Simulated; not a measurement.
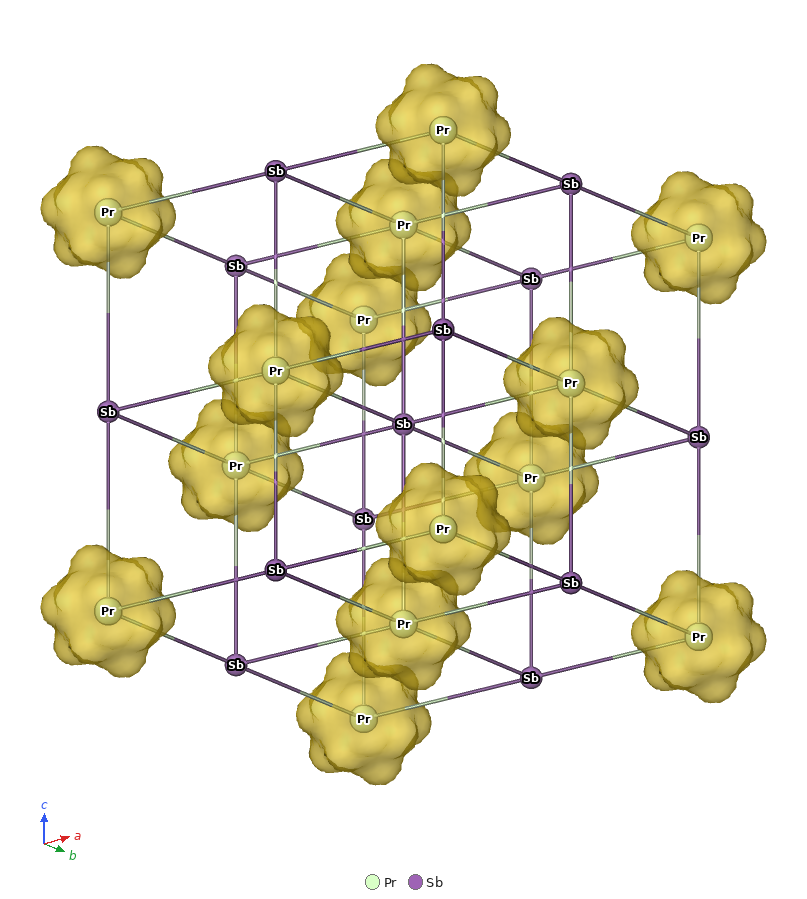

*PrSb. Isosurface of the spin density at +0.1 e/Å³ (yellow), seen at an oblique angle. Sticks mark near contacts.*

Space group Fm-3m; the SCF solution may not be the lowest one; no Hubbard U on the f states and no spin–orbit coupling; the program warned that a lower state may break the symmetry and an open shell was started evenly filled; spin-polarised.

Theory: Kohn-Sham DFT of a periodic cell, PBE, built-in PAW.

```xyz
8
Lattice="6.3610 0.0000 0.0000 0.0000 6.3610 0.0000 0.0000 0.0000 6.3610" Properties=species:S:1:pos:R:3 pbc="T T T"
Pr    0.0000    0.0000    0.0000
Pr    3.1805    3.1805    0.0000
Pr    3.1805    0.0000    3.1805
Pr    0.0000    3.1805    3.1805
Sb    3.1805    0.0000    0.0000
Sb    0.0000    3.1805    0.0000
Sb    0.0000    0.0000    3.1805
Sb    3.1805    3.1805    3.1805
```

> Where is the spin, and how is it ordered?

The spin density sits on Pr: +2.0 μB (×4) in one cell of 8 atoms, with smaller moments on other sites: Sb (up to −0.09 μB): parallel moments, as they must be, since the calculation's own cell holds one magnetic site. The cell of the calculation (2 atoms) carries 2.0 μB of net spin moment.

Run time: the PBE single point behind this (2 atoms in its input) took 7.7 s on 2 threads of Intel Xeon 6975P-C (Granite Rapids), with a peak memory of 0.43 GiB. Launch command: `dft run input.yaml --threads 2 --pin off --max-ram 5632MiB --backend cpu --events-out ev --progress --plain --runs-dir out`. The host was shared, so the time is rough. The program was a development build.
